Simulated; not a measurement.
**Energy of Ta along a shift of atoms along one path**

System: Ta (Cmcm, 2 atoms in the cell).
Method: DFT PBE, scalar-relativistic, plane waves, PAW, no spin polarisation.

The 8 runs differ only in the geometry, by a shift of atoms along one path in a fixed cell. The shift s is measured from run 5: Ta1 moves along the Cartesian direction (0.00, 0.00, −1.00), and Ta2 with it in fixed proportion. The structure derives from an entry of the Crystallography Open Database.

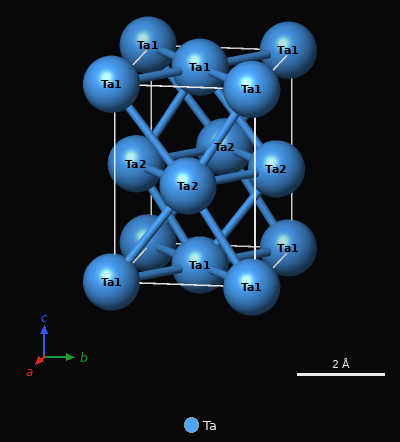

Figure 1. The structure of run 5 (ball-and-stick view of the cell 2 times as large as that of the calculation, set on its symmetry axes, seen slightly off an axis; atoms are numbered from 1 in the order of the input). An atom can appear more than once, as a periodic image.

## Input of run 5
```yaml
crystal:
  lattice:
    - [-1.65128, 1.65128, 1.65128]
    - [1.65128, -1.65128, 1.65128]
    - [3.30256, 3.30256, 0.0]
  atoms:
    - { symbol: Ta, position: [-0.0227096555, -0.0227096555, 0.0] }
    - { symbol: Ta, position: [0.5227096555, 0.5227096555, 0.5] }
basis:
  ecutwfc: 420
kpoints:
  mp_grid: { grid: [18, 18, 10] }
hamiltonian:
  xc: pbe
scf:
  occupations: { method: gaussian, width: 0.15 }
output:
  forces: true
  stress: true
  eigenvalues: true
```

Command:
```bash
dft run input.yaml --threads 2 --pin off --max-ram 5120MiB --backend cpu --events-out ev --progress --plain --runs-dir out
```

Lattice vectors (Å) and fractional positions of run 5:
```
  -1.651280    1.651280    1.651280
   1.651280   -1.651280    1.651280
   3.302560    3.302560    0.000000
Ta -0.022710 -0.022710 -0.000000
Ta  0.522710  0.522710  0.500000
```

Run 2 differs from it as follows:
```diff
-    - { symbol: Ta, position: [-0.0227096555, -0.0227096555, 0.0] }
-    - { symbol: Ta, position: [0.5227096555, 0.5227096555, 0.5] }
+    - { symbol: Ta, position: [0.0302795407, 0.0302795407, 0.0] }
+    - { symbol: Ta, position: [0.4697204593, 0.4697204593, 0.5] }
```

## Results, with one run withheld

```csv
run,shift s of Ta1 (Å),"free energy per atom, from the lowest run given (meV)",pressure (GPa),force along the path (eV/Å)
1,−0.2750,223.39,5.52,3.528
2,−0.1750,?,?,?
3,−0.0500,0.00,3.07,−0.704
4,−0.0250,13.08,3.21,−1.383
5,0.0000,34.35,3.44,−2.008
6,0.0500,97.51,4.10,−2.975
7,0.0750,136.85,4.52,−3.299
8,0.1000,179.42,4.99,−3.487
```

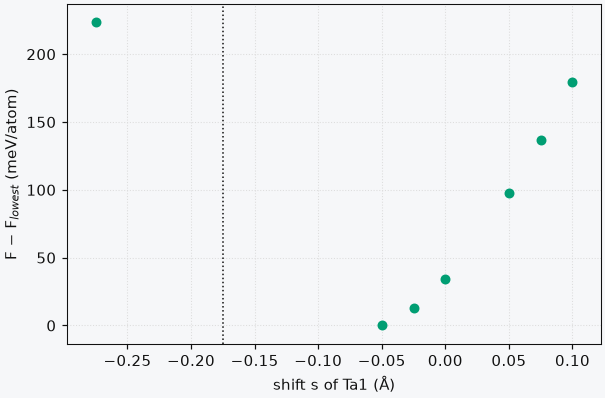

Figure 2. Free energy per atom of the runs given; the dotted line marks run 2.

Fit the runs given and predict run 2.

A cubic polynomial in the coordinate, fitted to the 7 runs given, misses them by at most 1.07 meV per atom. With x = s + 0.0179, it reads F = 19.345 + 806.46 x + 5199.4 x² − 3984.9 x³ (meV per atom). At run 2 it gives 36.42 meV per atom, and the run itself gives 62.91. The slope of the fit gives a force −dF/ds of 2.244 eV/Å along the path (summed over the atoms that move), and the printed forces give 2.544 eV/Å. The fit has its minimum at s = −0.0896 Å. The fit misses that run by 26.49 meV per atom.

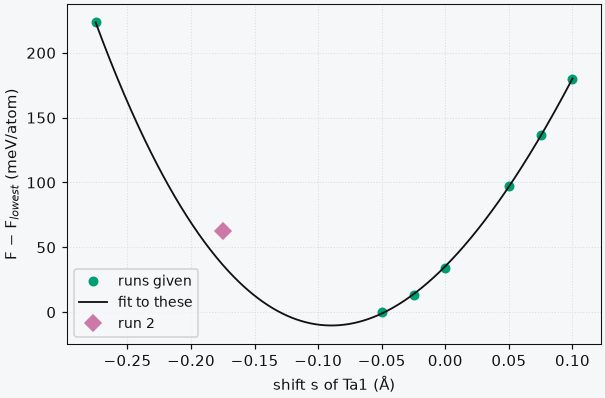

Figure 3. The fit and the withheld run.

## Output, shortened to warnings, some set-up lines, iterations and results (run 2)
```
Basis set: ecut = 420 eV, 709 PW (Γ), exchange–correlation on 40×40×64 points (8 copies of the dense FFT grid, shifted against one another)
Symmetry: 8 space group operations
k-points: 546 of 3240
Initial density: superposition of atomic densities (neutral atoms: chi_scale 0, normalization atom), corrected by the library's trained network
[...]
SCF iter   1: F=—  HF=-19864.376025 eV  |F-HF|=—  |Δ(HF+E_count)|=         —  Δρ=2.67e-3  dr2=9.19e-4  ethr=1.77e-3  ⟨swp⟩=5.0  Hψ=40312  notcnv=0
SCF iter   2: F=—  HF=-19864.376422 eV  |F-HF|=—  |Δ(HF+E_count)|=   3.97e-4  Δρ=1.49e-3  dr2=3.51e-4  ethr=3.54e-6  ⟨swp⟩=2.3  Hψ=19364  notcnv=0
SCF iter   3: F=—  HF=-19864.376532 eV  |F-HF|=—  |Δ(HF+E_count)|=   1.10e-4  Δρ=4.02e-4  dr2=3.38e-5  ethr=1.35e-6  ⟨swp⟩=3.0  Hψ=16631  notcnv=0
SCF iter   4: F=—  HF=-19864.376537 eV  |F-HF|=—  |Δ(HF+E_count)|=   5.65e-6  Δρ=1.48e-4  dr2=3.16e-6  ethr=1.30e-7  ⟨swp⟩=2.6  Hψ=15720  notcnv=0
SCF iter   5: F=-19864.376536 eV  HF=-19864.376536 eV  |F-HF|=1.09e-8  |Δ(HF+E_count)|=   1.24e-6  Δρ=2.15e-5  dr2=5.27e-8  ethr=1.21e-8  ⟨swp⟩=2.0  Hψ=16227  notcnv=0
SCF iter   6: F=-19864.376536 eV  HF=-19864.376536 eV  |F-HF|=3.74e-9  |Δ(HF+E_count)|=   2.16e-9  Δρ=4.24e-6  dr2=5.03e-9  ethr=2.03e-10  ⟨swp⟩=2.6  Hψ=34400  notcnv=0
SCF 1 converged in 6 iterations: F = -19864.376536 eV  dr2 = 5.03e-9
SCF converged after 6 iterations
Free energy (F): -19864.376536 eV
Harris-Foulkes:  -19864.376536 eV  (|F-HF|=3.74e-9)
Internal energy: -19864.345537 eV  (E = F + TS)
E sigma→0 (E₀):  -19864.361037 eV
Entropy (-TS):   -0.030999 eV (-15.500 meV/atom)
Fermi energy:    18.677730 eV
--- Per-component energies (eV) ---
  E_band       = -206.589451
  E_kinetic    = 732.703001
  E_local      = -1099.055980  (includes V_loc(G=0)·N_el)
  E_nonlocal   = 30.067490
  E_hartree    = 382.151061
  E_xc         = -437.129094
  E_vxc        = -408.383738  (∫ρ·V_xc dr)
  E_paw        = -16793.481340  (= ΣΔE_a)
  E_vpaw       = -226.223795  (= ΣTr[D̂ρ^β])
  E_aug_tail   = 0.000320  (compensation charges beyond the density's cutoff)
  E_ewald      = -2679.600996
  E_smearing   = -0.030999  (= −TS)
  E_closure    = 0.000000  (closes the sum)
  Σ components = -19864.376536   (vs F -19864.376536, Δ=0.00e0)
--- Forces (eV/Å), atoms counted from 1 ---
  atom   1  Ta     0.00000000     0.00000000    -1.27223658
  atom   2  Ta     0.00000000     0.00000000     1.27223658
  max |Σ_I F_I| component: 0.00e0 eV/Å
--- Stress (GPa, compression-positive) ---
        4.274386       1.443220       0.000000
        1.443220       4.274386       0.000000
        0.000000      -0.000000       2.668074
  P = ⅓ Tr σ = 3.7389 GPa (37.389 kbar)
```

Notes: Spin–orbit coupling is left out, which matters for Ta.

Time and hardware: 8 timed runs behind this (PBE single point; inputs of 2 atoms) needed 7.5 to 7.8 s of wall time each (median 7.6 s), on 2 threads of Arm Neoverse V1. The hosts were shared, and the program was a development build.
